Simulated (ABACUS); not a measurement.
## Single-point calculation at one volume of an equation of state, with input and output: Mo (part 1 of 2)

Mo (Im-3m, 1 atom in the cell), computed with Kohn-Sham DFT of a periodic cell, PBEsol, PseudoDojo NC SR 0.4.1 PBEsol standard, no spin polarisation (ABACUS 3.10.1).

The structure derives from a Materials Project entry. It belongs to a series of runs on one base structure; here: volume scaled by 1.04.

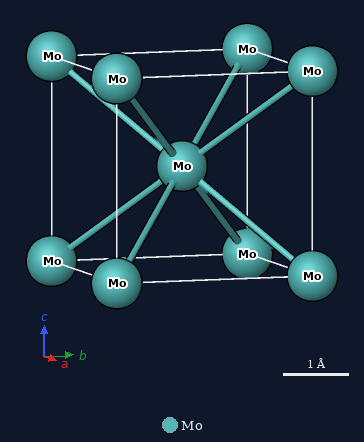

Figure 1. The structure (ball-and-stick view of the cell 2 times as large as that of the calculation, set on its symmetry axes, seen slightly off an axis). An atom can appear more than once, as a periodic image. Near neighbours in the periodic cell (some may lie outside the picture): Mo has 8 Mo at 2.78 Å.

Summary:

| quantity | value |
| --- | --- |
| outcome | converged |
| space group (tolerance 0.01 Å) | Im-3m (229) |
| electrons treated | 14 |
| free energy | −1912.2598 eV |
| Fermi energy | 19.848 eV |
| gap on the k-point mesh | none (metallic) |
| pressure | −18.07 GPa |
| largest force (length of the vector) | under 0.001 eV/Å |
| hardware | 4 threads of Intel Xeon @ 2.90GHz (Ice Lake), 128 GiB of memory available, shared host |

The cell is under a tension of 18.1 GPa at this level, so it is not at its volume of zero pressure.

The input:
```
INPUT_PARAMETERS
suffix              Mo
calculation         scf
basis_type          pw
pseudo_dir          ./
symmetry            1
dft_functional      pbesol
ecutwfc             81
pseudo_rcut         7
nspin               1
nbands              11
ks_solver           dav
smearing_method     fd
smearing_sigma      0.00367493
scf_thr             1e-08
scf_nmax            100
mixing_type         broyden
mixing_beta         0.7
cal_force           1
cal_stress          1
kpar                4
```

File STRU:
```
ATOMIC_SPECIES
Mo 95.9500 Mo.upf

LATTICE_CONSTANT
1.8897261246

LATTICE_VECTORS
-1.6046509537 1.6046509537 1.6046509537
1.6046509537 -1.6046509537 1.6046509537
1.6046509537 1.6046509537 -1.6046509537

ATOMIC_POSITIONS
Direct

Mo
0.0
1
0.0000000000 0.0000000000 0.0000000000 1 1 1
```

File KPT:
```
K_POINTS
0
Gamma
12 12 12 0 0 0
```

Launched with:
```bash
OMP_NUM_THREADS=1 mpirun -np 4 abacus > log
```

What the program printed:
```
ABACUS v3.10.1

               Atomic-orbital Based Ab-initio Computation at UStc

 ------------------------------------------------------------------------------------

 READING GENERAL INFORMATION
                           global_out_dir = OUT.Mo/
                           global_in_card = INPUT
                               pseudo_dir = ./
                              orbital_dir =
                                    DSIZE = 4
                                    GSIZE = 1

 READING UNITCELL INFORMATION
                                    ntype = 1
                  lattice constant (Bohr) = 1.88973
              lattice constant (Angstrom) = 1

 READING ATOM TYPE 1
                               atom label = Mo
                      L=0, number of zeta = 1
                      L=1, number of zeta = 1
                      L=2, number of zeta = 1
             number of atom for this type = 1

                        TOTAL ATOM NUMBER = 1
DIRECT COORDINATES
    atom                   x                   y                   z     mag                  vx                  vy                  vz
taud_Mo1            0.0000000000        0.0000000000        0.0000000000  0.0000        0.0000000000        0.0000000000        0.0000000000

                          Volume (Bohr^3) = 111.532
                             Volume (A^3) = 16.5273

 Lattice vectors: (Cartesian coordinate: in unit of a_0)
             -1.60465            +1.60465            +1.60465
             +1.60465            -1.60465            +1.60465
             +1.60465            +1.60465            -1.60465
 Reciprocal vectors: (Cartesian coordinate: in unit of 2 pi/a_0)
                   +0           +0.311594           +0.311594
            +0.311594                  +0           +0.311594
            +0.311594           +0.311594                  +0
 The esolver type has been set to : ksdft_pw

                PAO radial cut off (Bohr) = 7

 Read in pseudopotential file is Mo.upf
                     pseudopotential type = NC
          exchange-correlation functional = PBESOL
                 nonlocal core correction = 1
                        valence electrons = 14
                                     lmax = 2
                           number of zeta = 4
                     number of projectors = 6
                           L of projector = 0
                           L of projector = 0
                           L of projector = 1
                           L of projector = 1
                           L of projector = 2
                           L of projector = 2
     initial pseudo atomic orbital number = 10

 SETUP THE ELECTRONS NUMBER
            electron number of element Mo = 14
      total electron number of element Mo = 14
            AUTOSET number of electrons:  = 14
                           occupied bands = 7
                                   NBANDS = 11
                                   NLOCAL = 9

%%%%%%%%%%%%%%%%%%%%%%%%%%%%%%%%%%%%%%%%%%%%%%%%%%%%%%%%%%%%%%%%%%%%%%%%%%%%%%%%%%%%%%%%%%%%%%%%%%%%%%%%%%
 Warning: the number of valence electrons in pseudopotential > 6 for Mo: [Kr] 4d5 5s1
 Pseudopotentials with additional electrons can yield (more) accurate outcomes, but may be less efficient.
 If you're confident that your chosen pseudopotential is appropriate, you can safely ignore this warning.
%%%%%%%%%%%%%%%%%%%%%%%%%%%%%%%%%%%%%%%%%%%%%%%%%%%%%%%%%%%%%%%%%%%%%%%%%%%%%%%%%%%%%%%%%%%%%%%%%%%%%%%%%%

 SETUP THE PLANE WAVE BASIS
 energy cutoff for charge/potential (unit:Ry) = 324
            fft grid for charge/potential = [ 32, 32, 32 ]
                        fft grid division = [ 1, 1, 1 ]
        big fft grid for charge/potential = [ 32, 32, 32 ]
                                     nbxx = 32768
                                     nrxx = 32768

 SETUP PLANE WAVES FOR CHARGE/POTENTIAL
                    number of plane waves = 10889
                         number of sticks = 661

 PARALLEL PW FOR CHARGE/POTENTIAL
     PROC   COLUMNS(POT)             PW
        1            661          10889
 --------------- sum -------------------
        1            661          10889
                            number of |g| = 140
                                  max |g| = 29.1273
                                  min |g| = 0

----------- Double Check Mixing Parameters Begin ------------
mixing_type: broyden
mixing_beta: 0.7
mixing_gg0: 1
mixing_gg0_min: 0.1
mixing_ndim: 8
----------- Double Check Mixing Parameters End ------------

 LATTICE VECTORS: (CARTESIAN COORDINATE: IN UNIT OF A0)
             -1.60465            +1.60465            +1.60465
             +1.60465            -1.60465            +1.60465
             +1.60465            +1.60465            -1.60465
                       right hand lattice = 1
                                   NORM_A = 2.77934
                                   NORM_B = 2.77934
                                   NORM_C = 2.77934
                           ALPHA (DEGREE) = 109.471
                           BETA  (DEGREE) = 109.471
                           GAMMA (DEGREE) = 109.471

 The lattice vectors have been changed (STRU_SIMPLE.cif)

(for optimal symmetric configuration:)
                             BRAVAIS TYPE = 2
                     BRAVAIS LATTICE NAME = 02. Cubic I (body-centered)
                                    ibrav = 2
                                    IBRAV = 2
                                  BRAVAIS = BODY CENTERED CUBIC
                       LATTICE CONSTANT A = 3.2093
Original cell was already a primitive cell.
                        ROTATION MATRICES = 48
              PURE POINT GROUP OPERATIONS = 48
                   SPACE GROUP OPERATIONS = 48
                              POINT GROUP = O_h
               POINT GROUP IN SPACE GROUP = O_h

 SETUP K-POINTS
                                    nspin = 1
                   Input type of k points = Monkhorst-Pack(Gamma)
                                   nkstot = 1728
                       right hand lattice = 1
(for reciprocal lattice: )
                             BRAVAIS TYPE = 3
                     BRAVAIS LATTICE NAME = 03. Cubic F (face-centered)
                                    ibrav = 3
                       right hand lattice = 1
(for k-lattice: )
                             BRAVAIS TYPE = 3
                     BRAVAIS LATTICE NAME = 03. Cubic F (face-centered)
                                    ibrav = 3
                       right hand lattice = 1
                        ROTATION MATRICES = 48
                               nkstot_ibz = 72
K-POINTS REDUCTION ACCORDING TO SYMMETRY
     IBZ    DIRECT_X    DIRECT_Y    DIRECT_Z  WEIGHT  ibz2bz
       1  0.00000000  0.00000000  0.00000000  0.0006       0
       2 -0.08333333  0.08333333  0.00000000  0.0069       1
       3 -0.16666667  0.16666667  0.00000000  0.0069       2
       4 -0.25000000  0.25000000  0.00000000  0.0069       3
       5 -0.33333333  0.33333333  0.00000000  0.0069       4
       6 -0.41666667  0.41666667  0.00000000  0.0069       5
       7  0.50000000  0.50000000  0.00000000  0.0035       6
       8 -0.16666667  0.08333333  0.08333333  0.0139      13
       9 -0.08333333 -0.16666667  0.25000000  0.0278      14
      10 -0.08333333 -0.25000000  0.33333333  0.0278      15
      11 -0.08333333 -0.33333333  0.41666667  0.0278      16
      12  0.50000000  0.41666667  0.08333333  0.0278      17
      13 -0.33333333  0.16666667  0.16666667  0.0139      26
      14 -0.16666667 -0.25000000  0.41666667  0.0278      27
      15  0.50000000  0.33333333  0.16666667  0.0278      28
      16  0.41666667  0.41666667  0.16666667  0.0139      29
      17  0.50000000  0.25000000  0.25000000  0.0139      39
      18  0.41666667  0.33333333  0.25000000  0.0278      40
      19  0.33333333  0.33333333  0.33333333  0.0046      52
      20 -0.08333333 -0.08333333  0.25000000  0.0046     157
      21 -0.08333333 -0.16666667  0.33333333  0.0139     158
      22 -0.08333333 -0.25000000  0.41666667  0.0139     159
      23  0.50000000  0.33333333  0.08333333  0.0139     160
      24  0.41666667  0.41666667  0.08333333  0.0069     161
      25  0.08333333  0.08333333 -0.08333333  0.0035     167
      26 -0.16666667 -0.16666667  0.41666667  0.0139     170
      27  0.50000000  0.25000000  0.16666667  0.0278     171
      28  0.41666667  0.33333333  0.16666667  0.0278     172
      29 -0.16666667  0.16666667  0.08333333  0.0139     178
      30  0.41666667  0.25000000  0.25000000  0.0139     183
[... 42 further k points ...]

                               nkstot now = 72
[... K-POINTS DIRECT COORDINATES: 72 rows ...]

           k-point number in this process = 18
       minimum distributed K point number = 18
[... stars of the k points ...]

[... K-POINTS CARTESIAN COORDINATES: 18 rows ...]

[... K-POINTS DIRECT COORDINATES: 18 rows ...]

 SETUP PLANE WAVES FOR WAVE FUNCTIONS
     energy cutoff for wavefunc (unit:Ry) = 81
              fft grid for wave functions = [ 32, 32, 32 ]
                    number of plane waves = 2093
                         number of sticks = 219

 PARALLEL PW FOR WAVE FUNCTIONS
     PROC   COLUMNS(POT)             PW
        1            219           2093
 --------------- sum -------------------
        1            219           2093

 SETUP NONLOCAL PSEUDOPOTENTIALS IN PLANE WAVE BASIS
 Mo non-local projectors:
 projector 1 L=0
 projector 2 L=0
 projector 3 L=1
 projector 4 L=1
 projector 5 L=2
 projector 6 L=2
      TOTAL NUMBER OF NONLOCAL PROJECTORS = 18

 Init Non-Local PseudoPotential table :
 Init Non-Local-Pseudopotential done.

                                     npwx = 1409

 Make real space PAO into reciprocal space.
       max mesh points in Pseudopotential = 701
     dq(describe PAO in reciprocal space) = 0.01
                                    max q = 1084

 number of pseudo atomic orbitals for Mo is 4
WARNING: norm of atomic wavefunction # 3 of atomic type Mo is 0.999077, renormalized
WARNING: norm of atomic wavefunction # 4 of atomic type Mo is 0.989366, renormalized

 -------------------------------------------
 SELF-CONSISTENT
 -------------------------------------------
                                 init_chg = atomic
```
